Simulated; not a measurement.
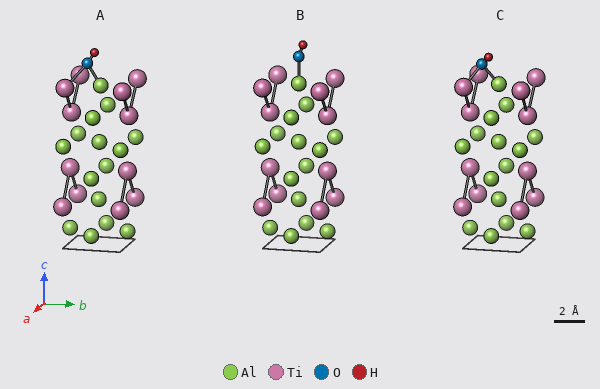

3 geometries from one constrained relaxation of a slab of composition Ti$_{4}$Al$_{8}$HO (cut from the Cmmm phase), in shuffled order. The picture is a ball-and-stick view of the cell of the calculation, outlined in the plane, without the vacuum, seen slightly off an axis.

Case: OH put at a top Al site. The slab is the (0 1 0) face of TiAl2 with OH on it. 6 atoms are held fixed.

Level of theory: DFT PBE, scalar-relativistic, plane waves, PAW. (plane-wave cutoff 420 eV; k-point mesh 7 × 7 × 1; occupations gaussian; smearing width 0.1 eV; no spin polarisation; dipole correction; atoms relaxed in a fixed cell; force threshold 0.03 eV/Å; at most 70 steps)

**Put them in the order of the run, from the start to the converged end.**

B, A, C. They are steps 0, 6, 13, at +0.920 eV per cell of the calculation, +0.258 eV per cell of the calculation relative to the last. The atom that moves furthest is the H atom (1.42 Å at 62° to the normal (−c side)). Largest moves by element: H 1.42 Å, O 1.30 Å, Ti 0.11 Å, Al 0.10 Å. The lattice vectors keep their values. Near-neighbour distances that change, for instance: O–Ti 3.368 → 2.051 Å, Al–O 1.880 → 1.985 Å, Al–Ti 2.778 → 2.872 Å, Ti–Ti 2.900 → 2.990 Å. New near contacts form, among them: O–Ti (3.37 → 2.05 Å). Among the angles between lasting bonds that change: Al–O–H 155.6° → 112.7°. After 13 geometry steps the energy has fallen by 0.920 eV per cell of the calculation. The largest force component left free by the constraints goes from 1.3 to 0.026 eV/Å. Cost: 4.1 min on 4 threads of Intel(R) Xeon(R) Platinum 8375C CPU @ 2.90GHz (Ice Lake), with other jobs on the host, peak memory 1.2 GiB.

Limits of the set-up: the cell has an odd number of electrons but was run without spin polarisation; the periodic images lie only 3.9 Å apart, so the values are limited by the cell's size.
